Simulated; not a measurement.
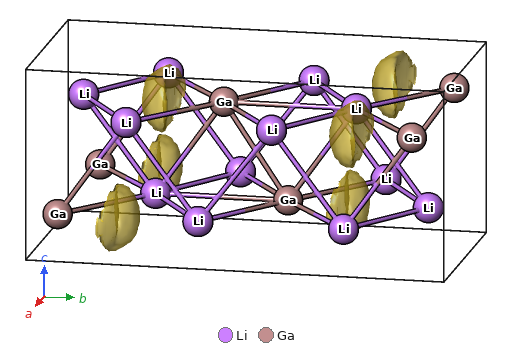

Figure 1: Li2Ga. Isosurface of the ELF at 0.65 (yellow), seen slightly off an axis. Only the valence region is drawn (cores and ρ < 0.01 e/Å³ removed). Sticks mark near contacts.

Space group Cmcm; changed on purpose from its base cell (volume × 0.97, shape and atoms relaxed).

These are results of DFT r2SCAN, scalar-relativistic, plane waves, PAW, not measurements.

In a PAW calculation such maps are meaningful between the atoms, not at the nuclei.

### Identify the bonds, lone pairs and shells in this picture.

The surface consists of four regions wrapped around Ga (the valence shell of each), counted in one cell of 12 atoms. Any copies at cell faces, edges or corners count once. Along the contacts the grid gives the following. Ga–Ga (2.57 Å): the ELF reaches about 0.55 near the midpoint. Li–Ga (2.63 Å): the ELF reaches about 0.55 near the midpoint.

### Does the calculation make it a metal, or give it a gap?

It has no gap at the Fermi level at this level of theory.

A run of the r2SCAN fixed-volume relaxation behind this (6 atoms in its input) took 3.1 min of wall time on one thread of Arm Neoverse V1. The command was `dft run input.yaml --threads 1 --pin off --max-ram 2560MiB --backend cpu --events-out ev --progress --plain --runs-dir out`. The host was shared with other jobs. The program was a development build.
